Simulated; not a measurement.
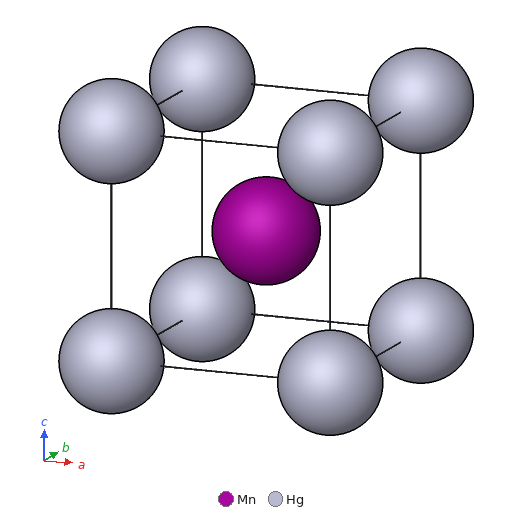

An orthographic spheres-only view of the structure, slightly off an axis. The conventional unit cell is outlined; an atom on or near a face, edge or corner is repeated at each equivalent position.

The lattice constants are a = 3.315 Å, b = 3.315 Å, c = 3.315 Å, α = 90.00°, β = 90.00°, γ = 90.00°.

**Count the atoms and give the formula.**

MnHg. The cell holds 1 Mn, 1 Hg, counting shared atoms by their share.

**Name the space group.**

Pm-3m (No. 221), with Mn on 1b and Hg on 1a.

**Identify the structure type.**

Caesium chloride (CsCl, B2) type.

The structure comes from a structure as deposited in the Crystallography Open Database. Earlier steps of the study, as a rule a relaxation of our own, may have changed the cell and positions, so they can lie some per cent off the listed ones. It was run through an electronic-structure code as a DFT input.

Run time: a run of the PBE single point behind this (4 atoms in its input) took 3.4 min (wall time) on 4 threads of Intel Xeon Platinum 8259CL (Skylake/Cascade Lake), with a peak memory of 2.3 GiB. The host was shared, and the program was a development build.
